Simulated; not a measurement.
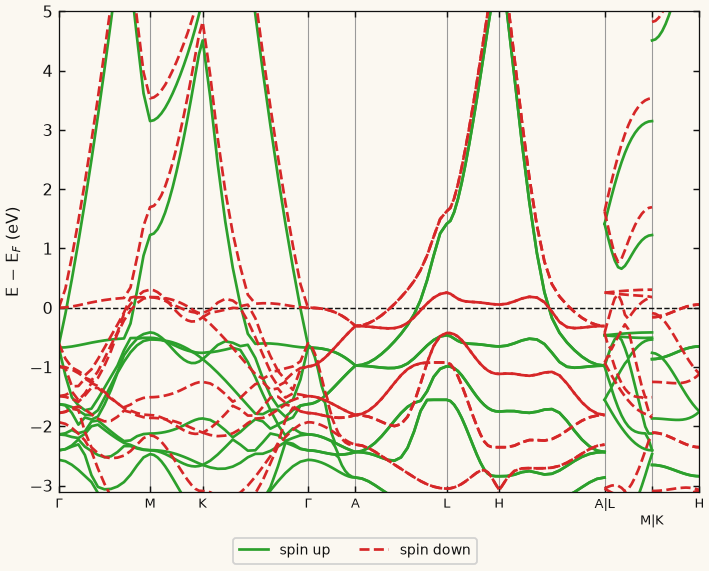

Band structure. Energies are counted from the Fermi level.

**Which system does the plot belong to?**
A. bcc Sn, space group Im-3m, 1 atom in the primitive cell (cubic a = 3.789 Å); PBEsol+SOC
B. hcp Ni, space group P6_3/mmc (No. 194), 2 atoms in the cell (a = 2.448 Å, c = 4.073 Å (hexagonal axes)); LDA
C. W, space group I4/mmm (No. 139), 1 atom in the primitive cell (a = 3.165 Å, c = 3.101 Å (tetragonal axes)); PBEsol

B. A metal: bands cross the Fermi level along this path. At H the nearest levels lie 0.65 eV below and 0.05 eV above the Fermi level. A hexagonal (primitive) lattice: the path Γ–M–K–Γ–A–L–H–A|L–M|K–H runs through the special points of its Brillouin zone.

LDA, built-in PAW, collinear spin, ferromagnetic start, no spin-orbit coupling, 12×12×7 k mesh, 420 eV cutoff, Fermi-Dirac smearing of 0.05 eV.

The run ends ferromagnetic, with 1.24 μB a cell. The PAW data sets were made with another functional. The cell is at −11 GPa in this functional. This isn't the form of Ni at room conditions, which is fcc. Bands are joined in order of energy, so crossings between the computed points show as kinks or gaps.

Wall-clock times: PBEsol band structure, 1.3 s on 2 threads of Intel Xeon Platinum 8375C (Ice Lake); LDA band structure (2 atoms), 4.8 s on 2 threads of Arm Neoverse V2; PBEsol band structure with spin-orbit coupling, 4.9 s on 2 threads of Arm Neoverse V2. The times give a sense of scale, and aren't a controlled comparison. The hosts were shared with other jobs. The program was a development build.
